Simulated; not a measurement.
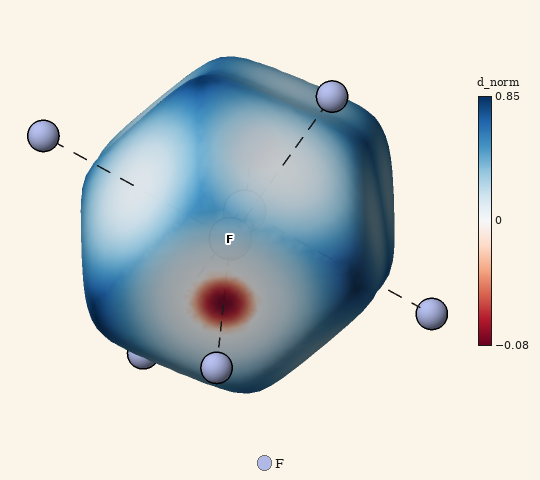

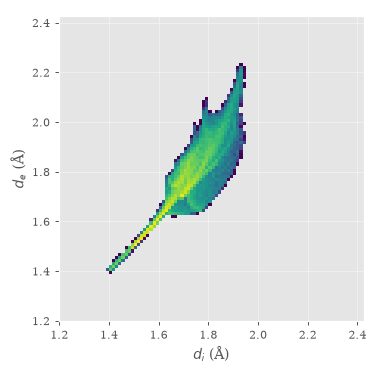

Hirshfeld surface computed for the F2 molecule in F in space group C2/m, coloured by d_norm. Dashed lines lead to the closest neighbours outside. The second picture is its fingerprint plot, coloured by area on a logarithmic scale (dark little, yellow much).

The surface is where the fragment's share of the procrystal density (the sum of the densities of spherically averaged neutral Hartree-Fock atoms) equals one half. d_i and d_e are the distances from the surface to the nearest nucleus inside and outside; d_norm adds both, each measured against its van der Waals radius (Alvarez: F 1.46 Å), so red marks contacts shorter than the sum of radii, white equal and blue longer.

The cell is taken from the end point of a relaxation with DFT PBE+D3(BJ), scalar-relativistic, plane waves, PAW.

```
F
1.0
     5.88062    0.00000    0.00000
     0.00000    3.38684    0.00000
    -2.28735    0.00000    7.01868
F
8
Direct
  0.57798 0.50000 0.09491
  0.42202 0.50000 0.90509
  0.99951 0.50000 0.59579
  0.00049 0.50000 0.40421
  0.07798 0.00000 0.09491
  0.92202 0.00000 0.90509
  0.49951 0.00000 0.59579
  0.50049 0.00000 0.40421
```

> Which contact with the surroundings is the closest relative to the atoms' sizes?

F···F at 2.81 Å, 96 % of the sum of the van der Waals radii.

> How is the surface shared among contacts (both directions of a pair summed)?

F···F 100 %.

> Give the size and shape of the surface.

It encloses about 33.1 Å³, has an area of about 53 Å² and a globularity of 0.95 (1 for a sphere).

> Where does the fingerprint reach closest to the origin?

The smallest d_i + d_e is about 2.8 Å, which belongs to the shortest contact, F···F at 2.81 Å; d_e runs from 1.40 to 2.22 Å.

A run of the PBE+D3(BJ) cell relaxation behind this (4 atoms in its input) took 2.8 min (wall time) on one thread of Arm Neoverse V1, with a peak memory of 0.36 GiB. Command: `dft run input.yaml --threads 1 --pin off --max-ram 2560MiB --backend cpu --events-out ev --progress --plain --runs-dir out`. The host was shared, and the program was a development build.
